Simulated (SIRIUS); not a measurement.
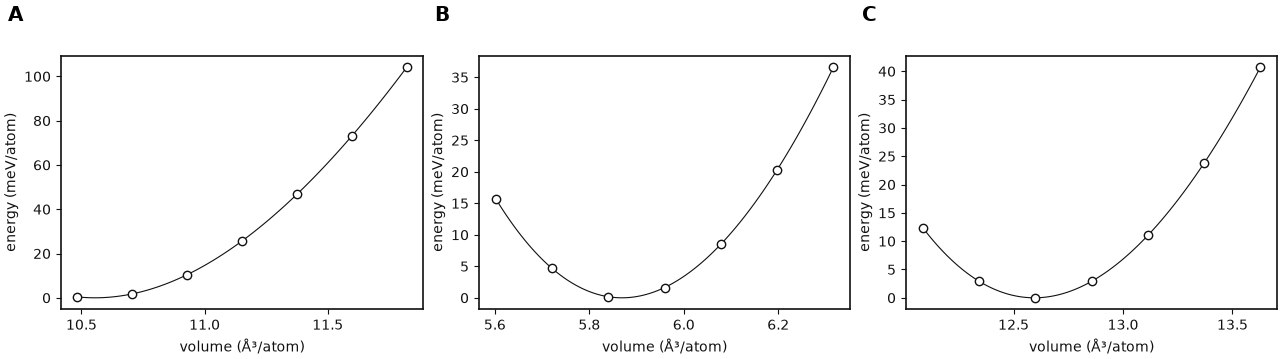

Each panel shows the energy against volume for one of these solids: BN, F-43m (No. 216); BaTiO₃, P4mm (No. 99); HfO₂, Fm-3m (No. 225).

How it was computed, with SIRIUS 7.12.0: plane-wave DFT, no spin polarisation; energies at scaled volumes of the given cell, shape and fractions fixed, counted from the fit's minimum, third-order Birch-Murnaghan fit. Level: PBEsol.

Match the panels to the solids.

A is HfO₂ (energy from 0 meV/atom to 104 meV/atom, V0 10.55 Å³/atom, B0 268 GPa); B is BN (energy from 0.17 meV/atom to 36.61 meV/atom, V0 5.869 Å³/atom, B0 385 GPa); C is BaTiO₃ (energy from 0.00 meV/atom to 40.74 meV/atom, V0 12.6 Å³/atom, B0 178 GPa).

For BaTiO₃, limits of the calculation: this release of the barium file is off; the atomic fractions, and in a volume scan the shape, are frozen while scaling, which makes layered, chain and framework solids too stiff.

Run times: 3 timed runs behind this (PBEsol equation of state; inputs of 2 to 5 atoms) took 65 s to 7.6 min of wall time each, on 1 to 4 threads of various AMD EPYC and Intel Xeon processors. The hosts were shared with other jobs.
